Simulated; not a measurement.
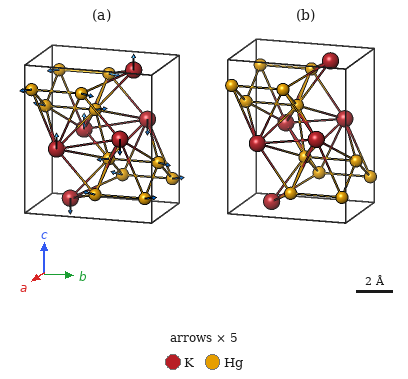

The structure of a crystal of KHg2 (set up in Imma) before (left) and after (right) a relaxation, at one scale. The blue arrows give the displacements (the part carried along by the change of the cell is left out), magnified 5 times.

Style: ball-and-stick. Shown: the conventional cell (2 times the calculation's cell), slightly off an axis. Lengths and directions refer to the drawn axes.

Case: volume × 0.88, shape and atoms relaxed.

Level of theory: DFT PBEsol, scalar-relativistic, plane waves, PAW. Settings: plane-wave cutoff 420 eV; k-point mesh 8 × 8 × 8; occupations gaussian; smearing width 0.1 eV; no spin polarisation; cell relaxed at fixed volume; force threshold 0.01 eV/Å; at most 30 steps.

**Summarise the run.**

The run was cut off at its time limit before it had confirmed the relaxation, so the last structure need not be the relaxed one. The largest moves relative to the cell, 0.19 Å, are those of K atoms. By element the largest moves are K 0.19 Å, Hg 0.15 Å. The drawn cell changes at constant volume: a 4.935 → 5.101 Å (+3.4 %), b 7.504 → 6.975 Å (−7.0 %), c 8.567 → 8.916 Å (+4.1 %). Some distances before and after: K–K 3.848 → 3.524 Å, Hg–Hg 2.947 → 3.037 Å, Hg–Hg 2.892 → 2.977 Å, Hg–K 3.635 → 3.577 Å. The space group stays Imma (No. 74). After 6 geometry steps the energy has fallen by 1.7 meV per atom. The largest force component goes from 0.026 to 0.012 eV/Å. Pressure: 3.80 GPa at the start and 2.70 GPa at the end.

The PBEsol fixed-volume relaxation behind this (6 atoms in its input) was stopped at its time limit after 4.9 min of wall time on one thread of Intel Xeon Platinum 8488C (Sapphire Rapids), with a peak memory of 0.89 GiB. The command was `dft run input.yaml --threads 1 --pin off --max-ram 2560MiB --backend cpu --events-out ev --progress --plain --runs-dir out`. The host was shared with other jobs. The program was a development build.
